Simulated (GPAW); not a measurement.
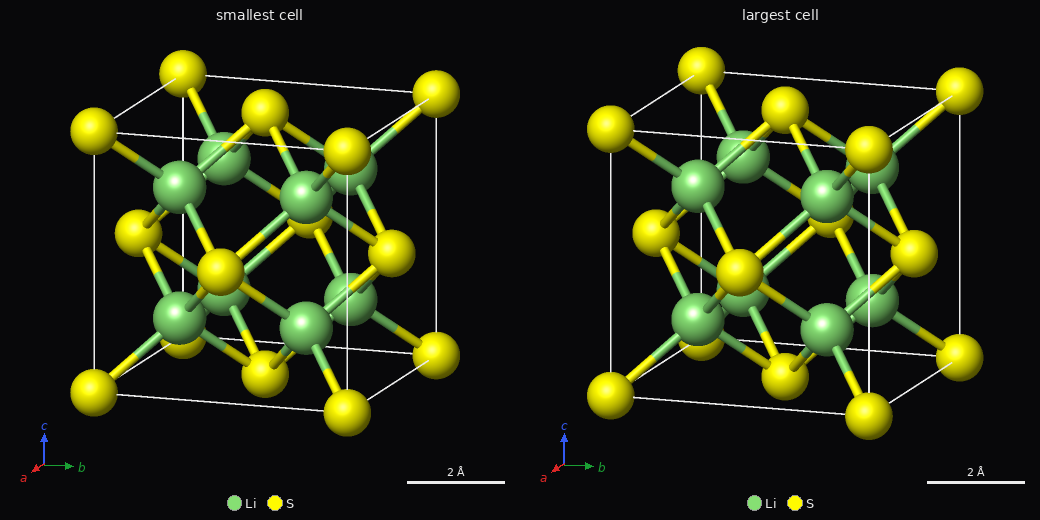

Li₂S, antifluorite, space group Fm-3m (No. 225), relaxed (cell and atoms, zero pressure) with five choices of dispersion term on top of PBEsol; the smallest and the largest of the relaxed conventional cells are drawn to one scale (sticks follow a distance rule). The start was a structure as deposited in the Crystallography Open Database.

Alike in all runs: GPAW 26.7.0; functional PBEsol; potentials PAW data sets generated in the run's folder for this functional; cutoff 800 eV; k mesh 8 × 8 × 8 on the run's cell of 3 atoms; occupations fermi-dirac, width 0.05 eV; no spin polarisation; no spin-orbit coupling.

| level | volume (Å³/atom) | a (Å) | gap (eV) |
| --- | --- | --- | --- |
| none | ? | ? | ? |
| D3 | 14.47 | 5.578 | 3.17 |
| D3(BJ)-ATM | 14.36 | 5.564 | 3.16 |
| D4 | 14.88 | 5.631 | 3.19 |
| D3(BJ) | 14.29 | 5.555 | 3.15 |

What does none give?

Volume 15.13 Å³/atom; a 5.663 Å; gap 3.20 eV. That is the largest volume of all.

Order the levels by the relaxed volume, smallest first.

D3(BJ) (14.29 Å³/atom), D3(BJ)-ATM (14.36 Å³/atom), D3 (14.47 Å³/atom), D4 (14.88 Å³/atom), none (15.13 Å³/atom). Rows within a few tenths of a per cent can't be told apart.

Gaps are the least found on the k-mesh, which can miss the band edges.

Caveat: later steps reuse the first step's grids; semilocal functionals give gaps below the measured ones.

Time and hardware: 5 timed runs behind this (inputs of 3 atoms) took 40 to 79 s of wall time each (median 43 s), on one thread of Arm Neoverse V2. For example: PBEsol cell relaxation, 40 s; PBEsol+D3 cell relaxation, 41 s; PBEsol+D3(BJ) cell relaxation, 54 s; PBEsol+D4 cell relaxation, 79 s. This isn't a like-for-like benchmark. The hosts were shared, so the times are rough.
